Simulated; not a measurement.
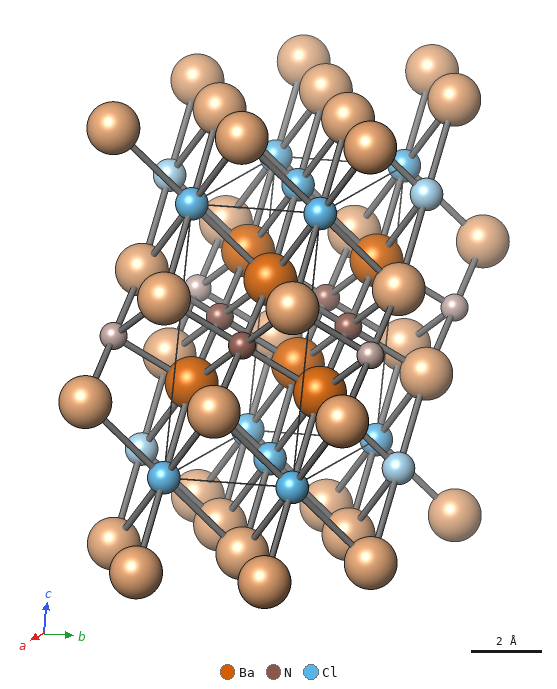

Shown here is a ball-and-stick view of the crystal, taken slightly off an axis. The conventional unit cell is outlined; an atom on or near a face, edge or corner is repeated at each equivalent position. Bonded atoms from the next cells complete the picture, in fainter colours.

Ba₂NCl, space group C2/m (No. 12), a = 7.107 Å, b = 3.951 Å, c = 7.983 Å, α = 90.00°, β = 107.26°, γ = 90.00°. It goes back to a structure listed in the Materials Project. The cell was then strained or its atoms displaced on purpose. It was run through an electronic-structure code as a DFT input.

This one geometry was computed with an electronic-structure code (DFT, plane waves, PAW) at three levels of theory: HSE06, r2SCAN and PBE. It was relaxed with r2SCAN and then strained.

Question: How does the band gap change with the level of theory?

Answer: PBE: a gap of 0.97 eV, direct; r2SCAN: a gap of 1.16 eV, direct; HSE06: a gap of 1.85 eV, direct.

Question: Collect the results in a table.

Answer:
| level | cutoff (eV) | k-mesh of the run's cell | gap (eV) | pressure (GPa) |
| --- | --- | --- | --- | --- |
| HSE06 | 420 | 6×6×6 | 1.85 | 1.5 |
| r2SCAN | 500 | 8×8×8 | 1.16 | 1.8 |
| PBE | 420 | 8×8×8 | 0.97 | 2.4 |

Gaps are taken on the k-mesh, the band path or extra points of each run.

Wall times with 4 atoms in the input: PBE single point, 6.2 s; r2SCAN single point, 16 s; HSE06 single point, 4.7 min. They ran on 4 threads of Arm Neoverse V1. The times give a sense of scale, and aren't a controlled comparison. The hosts were shared, so the times are rough. The program was a development build.
